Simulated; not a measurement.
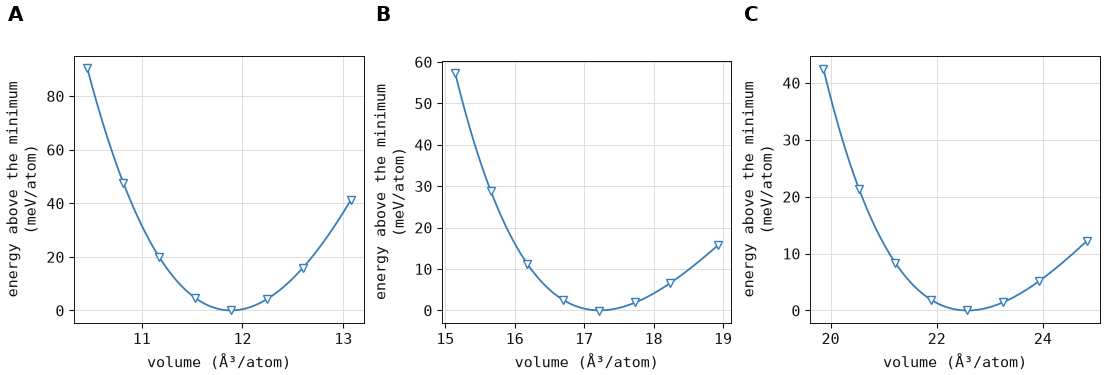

Each panel shows the energy above the minimum against volume for one of these solids: BiF₃, Fm-3m (No. 225); MoS₂, R3m (No. 160); SnS₂, P-3m1 (No. 164).

Method: third-order Birch-Murnaghan fit to density functional energies at scaled volumes of the given relaxed cell, shape and atoms relaxed at each volume (as far as symmetry leaves them free); energies count from the fitted minimum; plane waves with PAW datasets, Γ-centred k mesh. Level: PBE with D3(BJ), no spin polarisation.

Q: Which panel belongs to which solid?

A: A is BiF₃ (energy above the minimum from 0.0 meV/atom to 90.4 meV/atom, V0 11.89 Å³/atom, B0 133 GPa); B is MoS₂ (energy above the minimum from −0.1 meV/atom to 57.2 meV/atom, V0 17.22 Å³/atom, B0 44.7 GPa); C is SnS₂ (energy above the minimum from 0.0 meV/atom to 42.5 meV/atom, V0 22.58 Å³/atom, B0 25.9 GPa).

For MoS₂, limits of the calculation: a crossing between the sampled k points may be missed; pressure derivative unusual.

For SnS₂, limits of the calculation: odd k mesh can miss points on the zone edge; pressure derivative unusual.

Cost: 24 of the runs behind this (inputs of 3 to 4 atoms) needed 1.3 s to 1.9 min of wall time each (median 18 s), on one thread of Arm Neoverse V2. The hosts were shared, and the program was a development build.
